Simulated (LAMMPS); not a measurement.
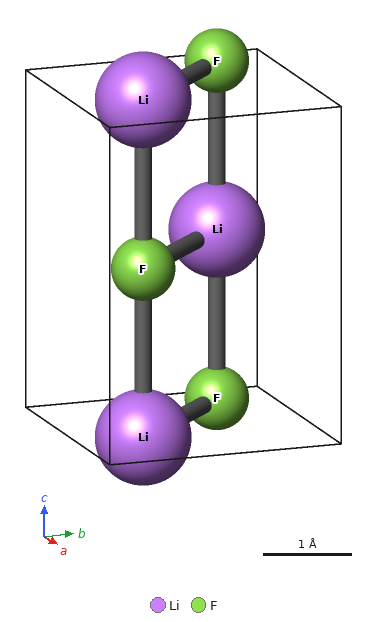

Fig. 1: The structure (ball-and-stick view of the cell of the calculation, seen slightly off an axis). Near neighbours in the crystal (not all of them lie inside the picture): Li has 6 F at 1.99 Å; F has 6 Li at 1.99 Å.

# Single-point calculation of LiF

LiF (4 atoms in the cell), computed with classical potential ffield.eim (style eim) (LAMMPS 22 Jul 2025 update 4).

The structure derives from a Materials Project entry. It belongs to a series of runs on one base structure; here: volume -3%.

**The input**
```
units metal
boundary p p p
atom_style charge
read_data data.lmp
pair_style eim
pair_coeff * * Li F ffield.eim Li F
thermo_style custom step pe press pxx pyy pzz pyz pxz pxy vol fmax
thermo_modify format float %.8f
dump 1 all custom 1 dump.lmp id type x y z fx fy fz
dump_modify 1 sort id format float %.8f
run 0
```

**File data.lmp**
```
crystal

4 atoms
2 atom types

0.0 2.81249468 xlo xhi
0.0 2.81249469 ylo yhi
0.0 3.97746816 zlo zhi
-0.00000002 0.00000000 0.00000000 xy xz yz

Masses

1 6.9400
2 18.9984

Atoms

1 1 0.0 0.82184035 2.02378127 2.11985167
2 1 0.0 2.22808770 0.61753392 0.13111760
3 2 0.0 0.82184035 2.02378127 0.13111760
4 2 0.0 2.22808770 0.61753392 2.11985167
```

Run on 1 thread of Arm Neoverse V1, 24 GiB of memory available, shared host.

Run as:
```bash
lmp -in in.lmp -log none -nocite
```

**What the program printed**
```
using 1 OpenMP thread(s) per MPI task
Reading data file ...
  triclinic box = (0 0 0) to (2.8124947 2.8124947 3.9774682) with tilt (-2e-08 0 0)
  1 by 1 by 1 MPI processor grid
  reading atoms ...
  4 atoms
  read_data CPU = 0.000 seconds
WARNING: No fixes with time integration, atoms won't move
Neighbor list info ...
  max neighbors/atom: 2000, page size: 100000
  master list distance cutoff = 9.0637
  ghost atom cutoff = 9.0637
  binsize = 4.53185, bins = 1 1 1
  1 neighbor lists, perpetual/occasional/extra = 1 0 0
  (1) pair eim, perpetual
      attributes: half, newton on
      pair build: half/bin/atomonly/newton/tri
      stencil: half/bin/3d/tri
      bin: standard
Setting up Verlet run ...
  Unit style    : metal
  Current step  : 0
  Time step     : 0.001
Per MPI rank memory allocation (min/avg/max) = 3.413 | 3.413 | 3.413 Mbytes
   Step         PotEng         Press           Pxx            Pyy            Pzz            Pyz            Pxz            Pxy           Volume          Fmax
         0  -17.65619751 159993.02236611 159993.06922191 159993.06012763 159992.93774879 -0.00000000 -0.00000000 0.05545143 31.46227571 0.00000049
Loop time of 2.07e-06 on 1 procs for 0 steps with 4 atoms

96.6% CPU use with 1 MPI tasks x 1 OpenMP threads

MPI task timing breakdown:
Section |  min time  |  avg time  |  max time  |%varavg| %total
---------------------------------------------------------------
Pair    | 0          | 0          | 0          |   0.0 |  0.00
Neigh   | 0          | 0          | 0          |   0.0 |  0.00
Comm    | 0          | 0          | 0          |   0.0 |  0.00
Output  | 0          | 0          | 0          |   0.0 |  0.00
Modify  | 0          | 0          | 0          |   0.0 |  0.00
Other   |            | 2.07e-06   |            |       |100.00

Nlocal:              4 ave           4 max           4 min
Histogram: 1 0 0 0 0 0 0 0 0 0
Nghost:           1239 ave        1239 max        1239 min
Histogram: 1 0 0 0 0 0 0 0 0 0
Neighs:            632 ave         632 max         632 min
Histogram: 1 0 0 0 0 0 0 0 0 0

Total # of neighbors = 632
Ave neighs/atom = 158
Neighbor list builds = 0
Dangerous builds = 0
```

**Summary**

| quantity | value |
| --- | --- |
| outcome | converged |
| space group (tolerance 0.01 Å) | Fm-3m (225) |
| potential energy | −17.6562 eV |
| pressure | 16.00 GPa |
| largest force (length of the vector) | under 0.001 eV/Å |
| peak memory | 0.034 GiB |

Run time: the LAMMPS run behind this (4 atoms in its input) took 0.12 s on one thread of Arm Neoverse V1. The machine was shared with other jobs, which can slow a run.
